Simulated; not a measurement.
**Geometry relaxation, with input and output: Mg3Si2H4O9 (part 1 of 2)**

System: Mg3Si2H4O9 (P31m, 18 atoms in the cell).
Method: DFT, r2SCAN, plane-wave PAW, default files, scalar-relativistic, no spin polarisation.

Its volume is 1.02 times that of the source entry. It belongs to a series of runs on one base structure; here: volume scaled by 1.02, ions relaxed. Figures and captions count atoms from 1; the log counts them from 0 in places.

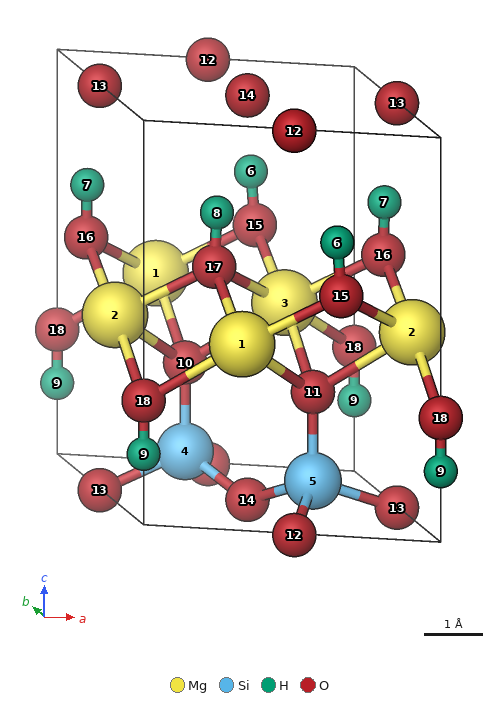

*The starting structure (ball-and-stick view of the cell of the calculation, seen slightly off an axis; atoms are numbered from 1 in the order of the input).*

Input
```yaml
crystal:
  lattice:
    - [5.3602659284, 0.0, 0.0]
    - [-2.6801329642, 4.6421264651, 0.0]
    - [0.0, 0.0, 7.3070742487]
  atoms:
    - { symbol: Mg, position: [0.3315542897, 0.0, 0.4607338186] }
    - { symbol: Mg, position: [0.0, 0.3315542897, 0.4607338186] }
    - { symbol: Mg, position: [0.6684457103, 0.6684457103, 0.4607338186] }
    - { symbol: Si, position: [0.3333333333, 0.6666666667, 0.0787665083] }
    - { symbol: Si, position: [0.6666666667, 0.3333333333, 0.0787665083] }
    - { symbol: H, position: [0.6518427639, 0.0, 0.725975982] }
    - { symbol: H, position: [0.0, 0.6518427639, 0.725975982] }
    - { symbol: H, position: [0.3481572361, 0.3481572361, 0.725975982] }
    - { symbol: H, position: [0.0, 0.0, 0.1751254209] }
    - { symbol: O, position: [0.3333333333, 0.6666666667, 0.298380433] }
    - { symbol: O, position: [0.6666666667, 0.3333333333, 0.298380433] }
    - { symbol: O, position: [0.5072576329, 0.0, 0.996316735] }
    - { symbol: O, position: [0.0, 0.5072576329, 0.996316735] }
    - { symbol: O, position: [0.4927423671, 0.4927423671, 0.996316735] }
    - { symbol: O, position: [0.6651369075, 0.0, 0.5940876887] }
    - { symbol: O, position: [0.0, 0.6651369075, 0.5940876887] }
    - { symbol: O, position: [0.3348630925, 0.3348630925, 0.5940876887] }
    - { symbol: O, position: [0.0, 0.0, 0.3070380234] }
kpoints:
  mp_grid: { grid: [5, 5, 3] }
scf:
  occupations: { method: fermi_dirac, width: 0.02 }
hamiltonian:
  xc: r2scan
  pseudopotentials: { kind: paw }
output:
  forces: true
  stress: true
  populations: true
  efg:
    quadrupole_moments_barn: { Mg: 0.1994, H: 0.00285783, O: -0.02558 }
    contact_densities: true
relax:
  f_tol: 0.02
  max_steps: 60
```

Run as:
```bash
dft run input.yaml --threads 4 --pin off --max-ram 8192MiB --backend cpu --events-out ev --progress --plain --runs-dir out
```

The program's output
```
Warning: output.stress: scf.convergence.dr2_threshold = 1e-7 eV (the SCF's general default) is looser than the 1.8e-9 eV advised for a printed stress (1e-10 eV for each atom of the cell: 18). What an SCF threshold leaves in a stress goes as its square root, and in the free energy as the threshold itself, and one threshold admits the most on a small cell: of the crystals measured, under no hybrid functional and no lock of the moments, on runs that ended without the residual-converged pass, on stresses that held no estimate of that error, the worst erred by over 100 MPa in a component at 1e-7 eV an atom and by under 5 at 1e-10. Every solve of this run answers to scf.convergence.dr2_threshold, and the tensor of one is reported: a single SCF on the reported geometry and on this run's grids (its basis.xc_grid and basis.ecutrho_ratio typed), with scf.convergence.dr2_threshold at 1.8e-9 eV or tighter, prints it and tightens no other solve. Else set scf.convergence.dr2_threshold to 1.8e-9 eV or tighter. The threshold is an SCF's pass mark: one that does not reach it within its budget of iterations ends unconverged, or closes short of it on a stop that the run arms, and scf.convergence.dr2_threshold's page says what that costs each kind of run
Engine: dft, x86_64-unknown-linux-gnu
Pseudopotentials: kind: paw
Pseudopotential: Mg, paw, valence charge 10, recommended cutoff 500 eV (meta_gga), Mg.paw
Pseudopotential: Si, paw, valence charge 4, recommended cutoff 500 eV (meta_gga), Si.paw
Pseudopotential: H, paw, valence charge 1, recommended cutoff 500 eV (meta_gga), H.paw
Pseudopotential: O, paw, valence charge 6, recommended cutoff 500 eV (meta_gga), O.paw
Functional definition: r2SCAN
  parameter k0 = 0.174
  parameter k1 = 0.065
  parameter a1 = 4.9479
  exchange = r2scan_x(k0 = k0, k1 = k1, a1 = a1)
  correlation = r2scan_c
Crystal: 18 atoms, lattice volume = 181.822 Å³
Basis set: ecut = 500 eV, 4647 PW (Γ), exchange–correlation on 160×160×216 points (64 copies of the dense FFT grid, shifted against one another)
Bands: 66, of which v1, the nominal top of the filled ones, is band 48 counted from 1 (47 counted from 0)
Symmetry: 6 space group operations
Space group: P31m (ITA 157), of the structure as read, at distance tolerance 5.7e-5 Å
k-points: 12 of 75 (time reversal used)
Non-local potential: Mg, projectors of the file, l = 0: 3, l = 1: 2, l = 2: 1
Non-local potential: Si, projectors of the file, l = 0: 2, l = 1: 2, l = 2: 2
Non-local potential: H, projectors of the file, l = 0: 2, l = 1: 1
Non-local potential: O, projectors of the file, l = 0: 2, l = 1: 2, l = 2: 1
PAW form: soft (Blöchl's): semilocal exchange-correlation on the pseudo side does not see the compensation charge
PAW frozen core: Mg, regenerated for the run's functional (the file was generated under x = pbe(κ = 0.804, μ = 0.2195149727645171), c = pbe(β = 0.06672455060314922))
PAW frozen core: Si, regenerated for the run's functional (the file was generated under x = pbe(κ = 0.804, μ = 0.2195149727645171), c = pbe(β = 0.06672455060314922))
PAW frozen core: O, regenerated for the run's functional (the file was generated under x = pbe(κ = 0.804, μ = 0.2195149727645171), c = pbe(β = 0.06672455060314922))
PAW one-centre angular grid: Mg, 302 points (default); XC on 224 Gauss nodes
PAW one-centre angular grid: Si, 302 points (default); XC on 160 Gauss nodes
PAW one-centre angular grid: H, 302 points (default); XC on 160 Gauss nodes
PAW one-centre angular grid: O, 302 points (default); XC on 160 Gauss nodes
Initial density: superposition of atomic densities (neutral atoms: chi_scale 0, normalization atom), corrected by the library's trained network
Initial wavefunctions: pseudopotential atomic-orbital guess
Functional: x = r2scan, c = r2scan; τ floored in thin density (d = 2e-4 eV/Å³)
SCF iter   1: F=—  HF=-12258.419342 eV  |F-HF|=—  |Δ(HF+E_count)|=         —  Δρ=7.79e-3  dr2=1.01e-1  dr2_τ=1.00e0  ethr=1.77e-3  ⟨swp⟩=6.2  Hψ=3569  notcnv=0  defer=76
preconditioner: auto → Resta (q_TF=auto, 2.453 Å⁻¹)  ε∞=2.7  [insulator: Δε(μ)=5.125 eV  Ē_g=17.976 eV  σ=0.020 eV  W_gap=1.00  n_scr=40 (ndim 8)  ℏωp=23.4 eV  f_vac=0.111  D(μ)=0.00/eV (n_scr^D=0)  ε∞_Penn≈2.7]
SCF iter   2: F=—  HF=-12258.629055 eV  |F-HF|=—  |Δ(HF+E_count)|=   2.10e-1  Δρ=4.60e-3  dr2=2.32e-2  dr2_τ=2.25e-3  ethr=1.05e-4  ⟨swp⟩=3.0  Hψ=1640  notcnv=0  defer=122
SCF iter   3: F=—  HF=-12258.623215 eV  |F-HF|=—  |Δ(HF+E_count)|=   5.84e-3  Δρ=1.09e-3  dr2=2.14e-3  dr2_τ=2.87e-4  ethr=2.42e-5  ⟨swp⟩=2.5  Hψ=1095  notcnv=0  defer=122
SCF iter   4: F=—  HF=-12258.623337 eV  |F-HF|=—  |Δ(HF+E_count)|=   1.22e-4  Δρ=3.77e-4  dr2=1.70e-4  dr2_τ=3.09e-5  ethr=2.23e-6  ⟨swp⟩=2.0  Hψ=1205  notcnv=0  defer=122
SCF iter   5: F=—  HF=-12258.623331 eV  |F-HF|=—  |Δ(HF+E_count)|=   6.32e-6  Δρ=1.11e-4  dr2=2.24e-5  dr2_τ=2.11e-6  ethr=1.77e-7  ⟨swp⟩=2.3  Hψ=1098  notcnv=0  defer=122
SCF iter   6: F=-12258.623334 eV  HF=-12258.623335 eV  |F-HF|=1.18e-6  |Δ(HF+E_count)|=   4.93e-6  Δρ=4.36e-5  dr2=2.85e-6  dr2_τ=3.44e-7  ethr=1.04e-8  ⟨swp⟩=5.0  Hψ=2688  notcnv=0
SCF 1 converged in 6 iterations: F = -12258.623334 eV  dr2 = 2.85e-6
  greatest PAW one-centre occupation: 1.000 electrons in one spin orbital (limit 2), on the Mg atom at site 2 (counted from 0), in its partial waves of l = 0
relax step   1: F+E_penalty+E_count = -12258.62333426 eV  Δ(F+E_penalty+E_count) = +0.000e0 eV  max|allowed force component| = 3.147e-1 eV/Å  Δτ_max = 0.0000 Å  (6 SCF iters, dr2 threshold 1.00e-5 eV, accepted)
Initial density: handed on by an earlier stage of this run
Initial wavefunctions: those handed on with the density
iter 1 solved again at ethr=6.04e-6 eV; its pass at ethr=3.10e-3 eV (dr2=5.80e-3 eV) is discarded
SCF iter   1: F=—  HF=-12258.632716 eV  |F-HF|=—  |Δ(HF+E_count)|=         —  Δρ=2.86e-3  dr2=5.30e-3  dr2_τ=4.28e-2  ethr=6.04e-6  ⟨swp⟩=2.0  Hψ=2411  notcnv=0  defer=127
preconditioner: auto → Resta (q_TF=auto, 2.453 Å⁻¹)  ε∞=2.7  [insulator: Δε(μ)=5.010 eV  Ē_g=17.922 eV  σ=0.020 eV  W_gap=1.00  n_scr=40 (ndim 8)  ℏωp=23.4 eV  f_vac=0.117  D(μ)=0.00/eV (n_scr^D=0)  ε∞_Penn≈2.7]
SCF iter   2: F=—  HF=-12258.635879 eV  |F-HF|=—  |Δ(HF+E_count)|=   3.16e-3  Δρ=1.44e-3  dr2=1.27e-3  dr2_τ=1.74e-4  ethr=5.53e-6  ⟨swp⟩=2.0  Hψ=1186  notcnv=0  defer=127
SCF iter   3: F=—  HF=-12258.636075 eV  |F-HF|=—  |Δ(HF+E_count)|=   1.96e-4  Δρ=3.79e-4  dr2=1.56e-4  dr2_τ=3.54e-5  ethr=1.32e-6  ⟨swp⟩=2.0  Hψ=960  notcnv=0  defer=127
SCF iter   4: F=—  HF=-12258.636082 eV  |F-HF|=—  |Δ(HF+E_count)|=   6.72e-6  Δρ=8.00e-5  dr2=1.27e-5  dr2_τ=6.56e-7  ethr=1.63e-7  ⟨swp⟩=2.0  Hψ=1061  notcnv=0  defer=127
SCF iter   5: F=-12258.636084 eV  HF=-12258.636086 eV  |F-HF|=1.93e-6  |Δ(HF+E_count)|=   3.65e-6  Δρ=4.74e-5  dr2=3.52e-6  dr2_τ=4.24e-7  ethr=6.45e-9  ⟨swp⟩=5.0  Hψ=2694  notcnv=0
SCF 2 converged in 5 iterations: F = -12258.636084 eV  dr2 = 3.52e-6
relax step   2: F+E_penalty+E_count = -12258.63608360 eV  Δ(F+E_penalty+E_count) = -1.275e-2 eV  max|allowed force component| = 1.694e-1 eV/Å  Δτ_max = 0.0153 Å  (5 SCF iters, dr2 threshold 6.19e-6 eV, accepted)
SCF iter   1: F=—  HF=-12258.637727 eV  |F-HF|=—  |Δ(HF+E_count)|=         —  Δρ=1.26e-3  dr2=1.27e-3  dr2_τ=1.12e-2  ethr=1.18e-5  ⟨swp⟩=3.7  Hψ=1648  notcnv=0  defer=127
preconditioner: auto → Resta (q_TF=auto, 2.453 Å⁻¹)  ε∞=2.7  [insulator: Δε(μ)=5.034 eV  Ē_g=17.942 eV  σ=0.020 eV  W_gap=1.00  n_scr=40 (ndim 8)  ℏωp=23.4 eV  f_vac=0.118  D(μ)=0.00/eV (n_scr^D=0)  ε∞_Penn≈2.7]
SCF iter   2: F=—  HF=-12258.638659 eV  |F-HF|=—  |Δ(HF+E_count)|=   9.32e-4  Δρ=6.38e-4  dr2=3.22e-4  dr2_τ=3.25e-5  ethr=1.32e-6  ⟨swp⟩=2.0  Hψ=1433  notcnv=0  defer=127
SCF iter   3: F=—  HF=-12258.638664 eV  |F-HF|=—  |Δ(HF+E_count)|=   4.86e-6  Δρ=1.74e-4  dr2=3.47e-5  dr2_τ=9.07e-6  ethr=3.36e-7  ⟨swp⟩=2.0  Hψ=950  notcnv=0  defer=127
SCF iter   4: F=—  HF=-12258.638664 eV  |F-HF|=—  |Δ(HF+E_count)|=   2.90e-7  Δρ=4.38e-5  dr2=3.38e-6  dr2_τ=2.25e-7  ethr=3.61e-8  ⟨swp⟩=2.0  Hψ=1057  notcnv=0  defer=127
SCF iter   5: F=-12258.638664 eV  HF=-12258.638665 eV  |F-HF|=5.97e-7  |Δ(HF+E_count)|=   5.60e-7  Δρ=2.61e-5  dr2=1.13e-6  dr2_τ=1.39e-7  ethr=1.87e-9  ⟨swp⟩=5.1  Hψ=2687  notcnv=0
SCF 3 converged in 5 iterations: F = -12258.638664 eV  dr2 = 1.13e-6
relax step   3: F+E_penalty+E_count = -12258.63866416 eV  Δ(F+E_penalty+E_count) = -2.581e-3 eV  max|allowed force component| = 8.543e-2 eV/Å  Δτ_max = 0.0080 Å  (5 SCF iters, dr2 threshold 1.79e-6 eV, accepted)
SCF iter   1: F=—  HF=-12258.638975 eV  |F-HF|=—  |Δ(HF+E_count)|=         —  Δρ=2.25e-4  dr2=6.59e-5  dr2_τ=5.60e-4  ethr=5.96e-7  ⟨swp⟩=2.3  Hψ=1537  notcnv=0  defer=127
preconditioner: auto → Resta (q_TF=auto, 2.453 Å⁻¹)  ε∞=2.7  [insulator: Δε(μ)=5.041 eV  Ē_g=17.944 eV  σ=0.020 eV  W_gap=1.00  n_scr=40 (ndim 8)  ℏωp=23.4 eV  f_vac=0.118  D(μ)=0.00/eV (n_scr^D=0)  ε∞_Penn≈2.7]
SCF iter   2: F=—  HF=-12258.638984 eV  |F-HF|=—  |Δ(HF+E_count)|=   8.71e-6  Δρ=1.15e-4  dr2=1.82e-5  dr2_τ=9.80e-7  ethr=6.87e-8  ⟨swp⟩=2.0  Hψ=1332  notcnv=0  defer=127
SCF iter   3: F=—  HF=-12258.638981 eV  |F-HF|=—  |Δ(HF+E_count)|=   2.33e-6  Δρ=3.89e-5  dr2=1.99e-6  dr2_τ=4.96e-7  ethr=1.90e-8  ⟨swp⟩=3.0  Hψ=1500  notcnv=0  defer=127
SCF iter   4: F=-12258.638981 eV  HF=-12258.638981 eV  |F-HF|=3.26e-8  |Δ(HF+E_count)|=   1.28e-7  Δρ=1.22e-5  dr2=1.93e-7  dr2_τ=1.60e-8  ethr=1.93e-9  ⟨swp⟩=4.8  Hψ=2532  notcnv=0
SCF 4 converged in 4 iterations: F = -12258.638981 eV  dr2 = 1.93e-7
relax step   4: F+E_penalty+E_count = -12258.63898117 eV  Δ(F+E_penalty+E_count) = -3.170e-4 eV  max|allowed force component| = 5.223e-2 eV/Å  Δτ_max = 0.0018 Å  (4 SCF iters, dr2 threshold 1.86e-6 eV, accepted)
SCF iter   1: F=—  HF=-12258.638668 eV  |F-HF|=—  |Δ(HF+E_count)|=         —  Δρ=4.48e-4  dr2=1.88e-4  dr2_τ=5.22e-3  ethr=4.33e-6  ⟨swp⟩=2.9  Hψ=1567  notcnv=0  defer=127
preconditioner: auto → Resta (q_TF=auto, 2.453 Å⁻¹)  ε∞=2.7  [insulator: Δε(μ)=5.037 eV  Ē_g=17.945 eV  σ=0.020 eV  W_gap=1.00  n_scr=40 (ndim 8)  ℏωp=23.4 eV  f_vac=0.118  D(μ)=0.00/eV (n_scr^D=0)  ε∞_Penn≈2.7]
SCF iter   2: F=—  HF=-12258.639064 eV  |F-HF|=—  |Δ(HF+E_count)|=   3.97e-4  Δρ=2.67e-4  dr2=8.35e-5  dr2_τ=4.26e-6  ethr=1.96e-7  ⟨swp⟩=2.0  Hψ=1433  notcnv=0  defer=127
SCF iter   3: F=—  HF=-12258.639054 eV  |F-HF|=—  |Δ(HF+E_count)|=   1.08e-5  Δρ=1.17e-4  dr2=1.47e-5  dr2_τ=2.85e-6  ethr=8.70e-8  ⟨swp⟩=2.2  Hψ=1037  notcnv=0  defer=127
SCF iter   4: F=—  HF=-12258.639054 eV  |F-HF|=—  |Δ(HF+E_count)|=   2.92e-7  Δρ=5.28e-5  dr2=2.53e-6  dr2_τ=2.67e-7  ethr=1.53e-8  ⟨swp⟩=2.1  Hψ=925  notcnv=0  defer=127
SCF iter   5: F=-12258.639054 eV  HF=-12258.639054 eV  |F-HF|=5.50e-8  |Δ(HF+E_count)|=   5.73e-7  Δρ=1.93e-5  dr2=3.77e-7  dr2_τ=5.29e-8  ethr=7.23e-10  ⟨swp⟩=5.1  Hψ=2648  notcnv=0
SCF 5 converged in 5 iterations: F = -12258.639054 eV  dr2 = 3.77e-7
relax step   5: F+E_penalty+E_count = -12258.63905433 eV  Δ(F+E_penalty+E_count) = -7.317e-5 eV  max|allowed force component| = 5.875e-2 eV/Å  Δτ_max = 0.0063 Å  (5 SCF iters, dr2 threshold 6.94e-7 eV, accepted)
SCF iter   1: F=—  HF=-12258.639144 eV  |F-HF|=—  |Δ(HF+E_count)|=         —  Δρ=2.08e-4  dr2=3.79e-5  dr2_τ=1.17e-4  ethr=2.24e-7  ⟨swp⟩=3.7  Hψ=1780  notcnv=0  defer=127
preconditioner: auto → Resta (q_TF=auto, 2.453 Å⁻¹)  ε∞=2.7  [insulator: Δε(μ)=5.036 eV  Ē_g=17.945 eV  σ=0.020 eV  W_gap=1.00  n_scr=40 (ndim 8)  ℏωp=23.4 eV  f_vac=0.118  D(μ)=0.00/eV (n_scr^D=0)  ε∞_Penn≈2.7]
SCF iter   2: F=—  HF=-12258.639151 eV  |F-HF|=—  |Δ(HF+E_count)|=   7.52e-6  Δρ=1.08e-4  dr2=1.18e-5  dr2_τ=8.59e-7  ethr=3.95e-8  ⟨swp⟩=2.0  Hψ=1237  notcnv=0  defer=127
SCF iter   3: F=—  HF=-12258.639153 eV  |F-HF|=—  |Δ(HF+E_count)|=   1.85e-6  Δρ=3.53e-5  dr2=1.58e-6  dr2_τ=2.91e-7  ethr=1.23e-8  ⟨swp⟩=2.2  Hψ=1041  notcnv=0  defer=127
SCF iter   4: F=-12258.639153 eV  HF=-12258.639153 eV  |F-HF|=4.46e-8  |Δ(HF+E_count)|=   6.89e-8  Δρ=8.11e-6  dr2=8.74e-8  dr2_τ=7.53e-9  ethr=1.34e-9  ⟨swp⟩=4.5  Hψ=2476  notcnv=0
SCF 6 converged in 4 iterations: F = -12258.639153 eV  dr2 = 8.74e-8
relax step   6: F+E_penalty+E_count = -12258.63915330 eV  Δ(F+E_penalty+E_count) = -9.897e-5 eV  max|allowed force component| = 5.188e-3 eV/Å  Δτ_max = 0.0015 Å  (4 SCF iters, dr2 threshold 1.29e-6 eV, accepted)
iter 1 solved again at ethr=9.10e-11 eV; its pass at ethr=3.10e-3 eV (dr2=8.74e-8 eV) is discarded
SCF iter   1: F=—  HF=-12258.639153 eV  |F-HF|=—  |Δ(HF+E_count)|=         —  Δρ=8.11e-6  dr2=8.74e-8  dr2_τ=7.53e-9  ethr=9.10e-11  ⟨swp⟩=1.0  Hψ=1920  notcnv=0  defer=127
preconditioner: auto → Resta (q_TF=auto, 2.453 Å⁻¹)  ε∞=2.7  [insulator: Δε(μ)=5.035 eV  Ē_g=17.944 eV  σ=0.020 eV  W_gap=1.00  n_scr=40 (ndim 8)  ℏωp=23.4 eV  f_vac=0.118  D(μ)=0.00/eV (n_scr^D=0)  ε∞_Penn≈2.7]
SCF iter   2: F=-12258.639153 eV  HF=-12258.639153 eV  |F-HF|=2.35e-8  |Δ(HF+E_count)|=   3.40e-8  Δρ=4.48e-6  dr2=3.47e-8  dr2_τ=1.61e-9  ethr=9.10e-11  ⟨swp⟩=4.0  Hψ=2213  notcnv=0
SCF 7 converged in 2 iterations: F = -12258.639153 eV  dr2 = 3.47e-8
relax step   7: F+E_penalty+E_count = -12258.63915332 eV  Δ(F+E_penalty+E_count) = -1.295e-8 eV  max|allowed force component| = 5.204e-3 eV/Å  Δτ_max = 0.0000 Å  (2 SCF iters, accepted)
NSCF: frozen V_eff on 12 k-points
the band table was solved once a step of the walk had ended and its energy, with any forces and stress, was formed, with the checks that follow a solve (4329 applications of the Hamiltonian). They found nothing against the state; the energy, forces and stress were not computed again (output.eigenvalues in the input reference)
iter 1 solved again at ethr=3.61e-11 eV; its pass at ethr=3.10e-3 eV (dr2=3.47e-8 eV) is discarded
SCF iter   1: F=—  HF=-12258.639153 eV  |F-HF|=—  |Δ(HF+E_count)|=         —  Δρ=4.48e-6  dr2=3.47e-8  dr2_τ=1.60e-9  ethr=3.61e-11  ⟨swp⟩=1.0  Hψ=2208  notcnv=0
preconditioner: auto → Resta (q_TF=auto, 2.453 Å⁻¹)  ε∞=2.7  [insulator: Δε(μ)=5.035 eV  Ē_g=17.939 eV  σ=0.020 eV  W_gap=1.00  n_scr=40 (ndim 8)  ℏωp=23.4 eV  f_vac=0.118  D(μ)=0.00/eV (n_scr^D=0)  ε∞_Penn≈2.7]
SCF iter   2: F=-12258.639153 eV  HF=-12258.639153 eV  |F-HF|=1.22e-8  |Δ(HF+E_count)|=   1.37e-8  Δρ=2.64e-6  dr2=1.53e-8  dr2_τ=5.26e-10  ethr=3.61e-11  ⟨swp⟩=3.1  Hψ=1845  notcnv=0
SCF 8 converged in 2 iterations: F = -12258.639153 eV  dr2 = 1.53e-8
```

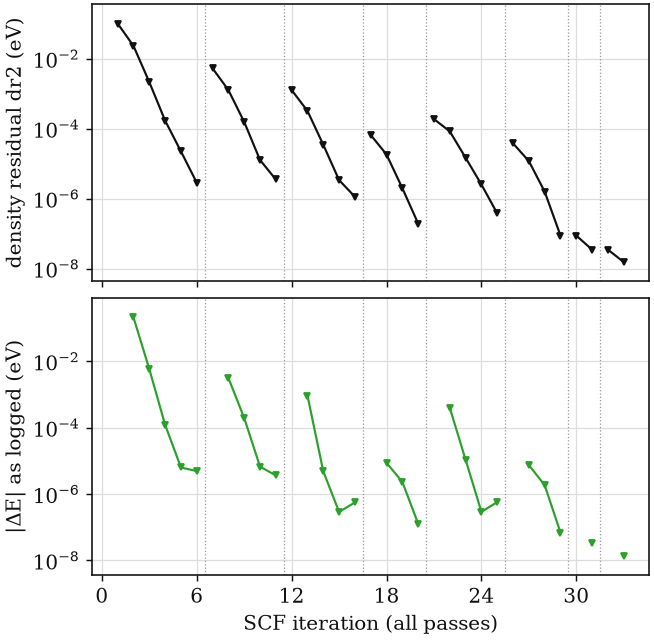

*Convergence of the self-consistent field: density residual dr2 and size of the energy change against the SCF iteration. Dotted lines part the SCF passes that the log prints in full.*

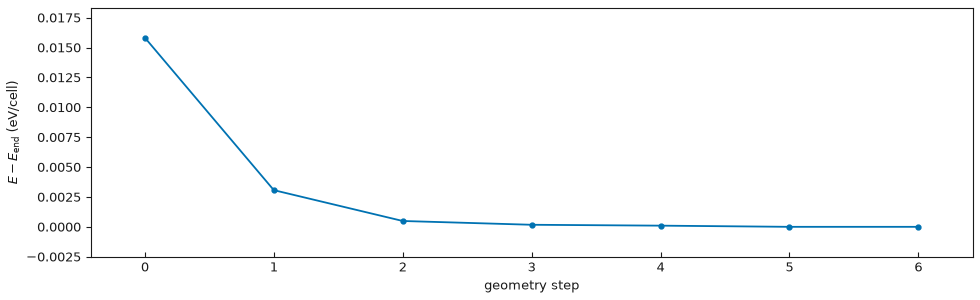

*Progress of the relaxation, step by step (the first geometry is step 0 here and step 1 in the log).*

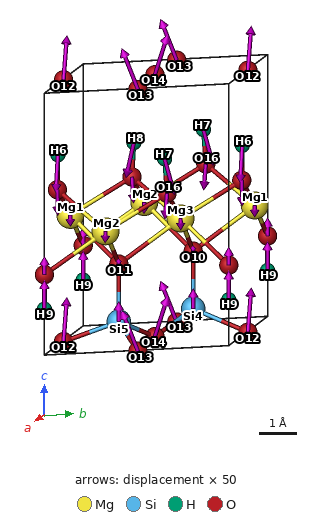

*The starting structure with the displacements as pink arrows, magnified 50 times (ball-and-stick view of the cell of the calculation, seen slightly off an axis).*

The largest moves, 0.025 Å, are those of O12, O13 and O14. Largest moves by element: O 0.025 Å, H 0.021 Å, Si 0.011 Å, Mg 0.007 Å. The cell stays as it was. Among the contacts that change: Mg1–O18 2.102 → 2.093 Å, Si4–O10 1.605 → 1.596 Å, H6–O15 0.966 → 0.960 Å, H9–O18 0.964 → 0.958 Å. The space group stays P31m (No. 157). After 6 geometry steps the energy has fallen by 15.8 meV per cell of the calculation. Largest force component: 0.31 eV/Å at the start, 0.0052 eV/Å at the end. (Atoms are counted from 1 in the order of the input.)

```
NSCF: frozen V_eff on 12 k-points
the band table was solved once a step of the walk had ended and its energy, with any forces and stress, was formed, with the checks that follow a solve (3227 applications of the Hamiltonian). They found nothing against the state; the energy, forces and stress were not computed again (output.eigenvalues in the input reference)
SCF converged after 2 iterations
Free energy (F): -12258.639153 eV
Harris-Foulkes:  -12258.639153 eV  (|F-HF|=1.22e-8)
Internal energy: -12258.639153 eV  (E = F + TS)
E sigma→0 (E₀):  -12258.639153 eV
Fermi energy:    5.597326 eV
--- Per-component energies (eV) ---
  E_band       = -1364.354223
  E_kinetic    = 1986.592936
  E_local      = -10415.835374  (includes V_loc(G=0)·N_el)
  E_nonlocal   = 765.885808
  E_hartree    = 3966.888104
  E_xc         = -890.440177
  E_vxc        = -1237.877248  (∫ρ·V_xc dr)
  E_paw        = -3375.656067  (= ΣΔE_a)
  E_vpaw       = -476.977872  (= ΣTr[D̂ρ^β])
  E_aug_tail   = 0.007992  (compensation charges beyond the density's cutoff)
  E_vtau       = 80.075577  (kinetic-family band-sum trace: ∫τ·v_τ [+ j·A + Jᵃ·Aᵃ] dr)
  E_ewald      = -4295.563416
  E_core_change = -0.518959  (= ΣΔE_core)
  E_smearing   = -0.000000  (= −TS)
  E_closure    = -0.000000  (closes the sum)
  Σ components = -12258.639153   (vs F -12258.639153, Δ=0.00e0)
```

Timing: the run behind this (18 atoms in its input) took 19 s (wall time) on 4 threads (processor not recorded). The program was a development build.
